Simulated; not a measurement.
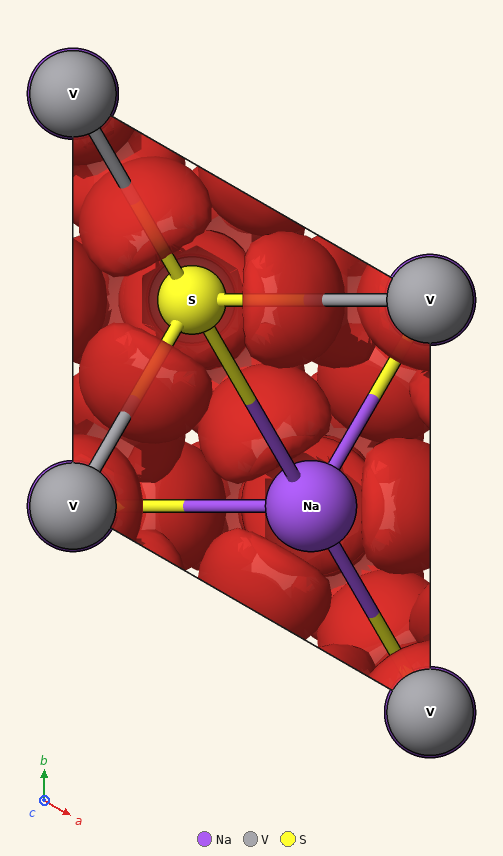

The picture shows: NaVS$_{2}$. Deformation density (self-consistent density less superposed neutral spherical atoms): red surfaces at +0.04, none at −0.04 e/Å³, in the conventional cell seen along the c axis (the regions close to the nuclei are left out). Cores are masked to 1.0 Å (Na), 0.9 Å (V) and 0.7 Å (S).

Space group R-3m; spin-polarised. Net moment 2.0 μB in the 4-atom cell of the calculation; other magnetic orders weren't tried. The cell comes from a database of computed structures, not from a measurement.

Level of theory: DFT PBE, scalar-relativistic, plane waves, PAW.

Core electrons are frozen (PAW), so the fields are smoothed inside the atomic spheres.

**Read the map: where is density gained and where lost?**

S–V (2.47 Å): Δρ is +0.08 e/Å³ at the midpoint.
- Na–S (2.81 Å): Δρ is +0.008 e/Å³ at the midpoint, so little or no bond charge builds up halfway.
- Na–Na (3.60 Å): Δρ is −0.013 e/Å³ at the midpoint.
- V–V (3.60 Å): Δρ is −0.006 e/Å³ at the midpoint.
- Over the whole cell, outside the masked cores, the largest gain, 0.11 e/Å³, lies 1.0 Å from a sulfur nucleus and 1.5 Å from a vanadium one, and the largest loss, 0.04 e/Å³, lies 1.1 Å from a vanadium nucleus.
- The rearranged charge, half the integral of |Δρ|, is about 0.17 e an atom.
- Bader charges: Na +0.84, V +1.46 and S −1.15 e.

The run behind this (4 atoms in its input) needed 3 min of wall time on 2 threads of Intel Xeon at 2.5 GHz (Skylake/Cascade Lake), with a peak memory of 0.79 GiB. Launch command: `dft run input.yaml --threads 2 --pin off --max-ram 4096MiB --backend cpu --events-out ev --progress --plain --runs-dir out`. The host was shared, and the program was a development build.
